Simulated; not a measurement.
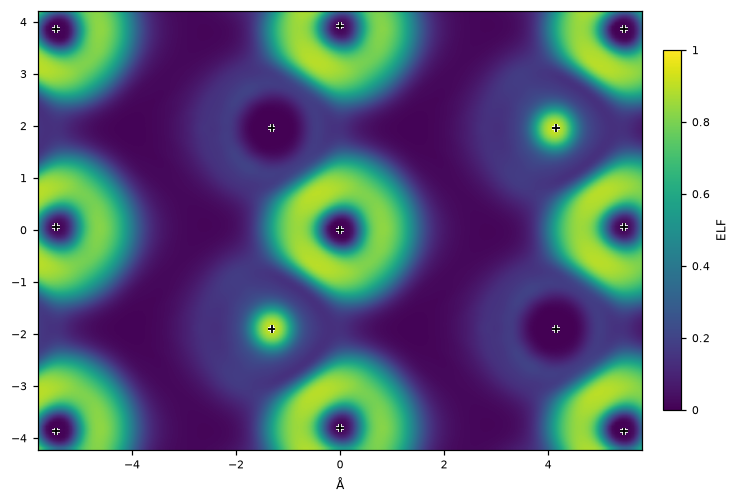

The ELF on a plane through atoms (crosses mark nuclei in the plane).

The calculation used DFT PBE, scalar-relativistic, plane waves, PAW.

Candidates:
A. Cu3SnS4 (distorted or defective cell), a = 5.47 Å, b = 5.47 Å, c = 6.69 Å, α = 114.12°, β = 114.12°, γ = 90.00°. Computed without spin polarisation.
B. ZnCu2SnS4, a = 5.47 Å, b = 5.47 Å, c = 10.92 Å, α = 90.00°, β = 90.00°, γ = 90.00°. Space group I-4; computed without spin polarisation.
C. AgBr, a = 5.84 Å, b = 5.84 Å, c = 5.84 Å, α = 90.00°, β = 90.00°, γ = 90.00°. Space group Fm-3m.

Which system is this?

Candidate B: ZnCu2SnS4 on the (110) plane of the conventional cell, which holds Zn, Cu and S. Cu–S (2.32 Å): the ELF peaks at about 0.90 in the valence shell of S, 0.8 Å from its nucleus, and is about 0.45 at the midpoint. Zn–S (2.37 Å): the ELF peaks at about 0.90 in the valence shell of S, 0.9 Å from its nucleus, and is about 0.55 at the midpoint.

Timing: 3 timed runs behind this (inputs of 2 to 8 atoms) took 4.2 to 94 s of wall time each, on 1 to 4 threads of Intel Xeon 6975P-C (Granite Rapids) or Intel Xeon at 2.5 GHz (Skylake/Cascade Lake). The hosts were shared, and the program was a development build.
